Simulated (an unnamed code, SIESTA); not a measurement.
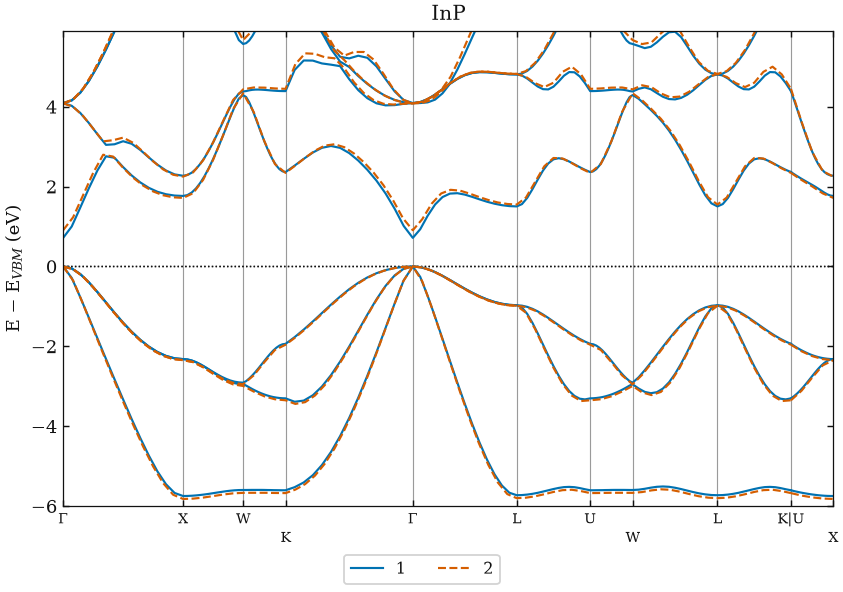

Band structures of zincblende InP, space group F-43m, 2 atoms in the primitive cell (cubic a = 5.861 Å), by two programs with one functional on the same cell. Each is counted from its own valence-band top.

Q: Which curve is which? The runs: PBE (SIESTA), PBE (unnamed code).

A: 1 is PBE (unnamed code); 2 is PBE (SIESTA). PBE (unnamed code) gives a gap of 0.72 eV along the path and PBE (SIESTA) gives a gap of 0.91 eV along the path.

Settings. PBE (unnamed code): unnamed-code PAW, no spin polarisation, no spin-orbit coupling, 8×8×8 k mesh, 420 eV cutoff, Fermi-Dirac smearing of 0.05 eV (unnamed code). PBE (SIESTA): PseudoDojo 0.4 standard (PBE files), DZP (energy shift 0.01 Ry) basis, no spin polarisation, no spin-orbit coupling, 8×8×8 k mesh, Fermi-Dirac smearing of 0.05 eV (SIESTA).

Spin-orbit coupling is left out, which matters for In. LDA, GGA and most meta-GGA functionals understate gaps. PBE (SIESTA): the basis of atomic orbitals isn't converged, which shifts gaps and empty levels.

Wall-clock times with 2 atoms in the input: PBE band structure in the unnamed code, 4.8 s on 2 threads, on Arm Neoverse V1. The hosts were shared, and the unnamed code was a development build.
